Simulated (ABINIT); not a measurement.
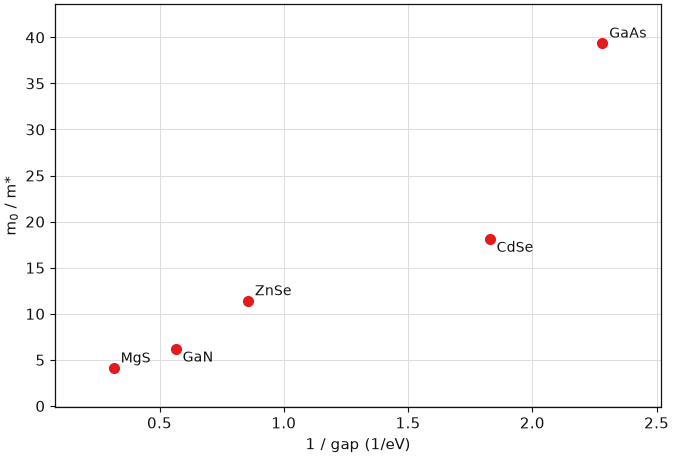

Inverse electron mass at the conduction-band bottom at Γ (harmonic mean of the principal masses, from density-functional perturbation theory in ABINIT) against the inverse direct gap on the same cell, functional and potentials, for zincblende compounds. No spin polarisation, no spin-orbit coupling; potentials: PseudoDojo NC SR LDA v0.4.1 standard, PseudoDojo NC SR PBE v0.4.1 standard and PseudoDojo NC SR PBEsol v0.4.1 standard.

Q: How does the electron mass follow the gap?

A: The two-band k·p rule m0/m* = 1 + Ep/Eg turns each pair into an energy Ep: GaAs 16.8, CdSe 9.3, ZnSe 12.2, GaN 9.2 and MgS 9.9 eV, with a median of 9.9 eV. Ep varies from compound to compound, so the gap fixes the mass only roughly.

| compound | functional | a (Å) | gap at Γ (eV) | m*/m0 |
| --- | --- | --- | --- | --- |
| GaAs | PBEsol | 5.654 | 0.438 | 0.0254 |
| CdSe | PBE | 6.141 | 0.547 | 0.055 |
| ZnSe | PBEsol | 5.668 | 1.168 | 0.088 |
| GaN | LDA | 4.507 | 1.769 | 0.162 |
| MgS | LDA | 5.666 | 3.166 | 0.243 |

This Ep is only what the two-band rule gives at this level of theory; tabulated Kane energies are larger. An understated gap makes such a mass too light. Spin-orbit coupling is left out, which matters for Se and As. The usual form of CdSe is wurtzite, though both occur. The usual form of GaN is wurtzite. The usual form of MgS is rocksalt.

Run times: 10 timed runs behind this (inputs of 2 atoms) took 16 s to 5.7 min of wall time each (median 28 s), on 1 to 4 threads or MPI ranks of various AMD EPYC and Arm Neoverse processors. For example: LDA single point (2 runs), 16 to 19 s each on one thread; PBE single point, 35 s on 4 MPI ranks. Launch command of the longest: `abinit run.abi > log 2>&1`. Each time covers all that its run computed. The hosts were shared with other jobs, which can slow a run.
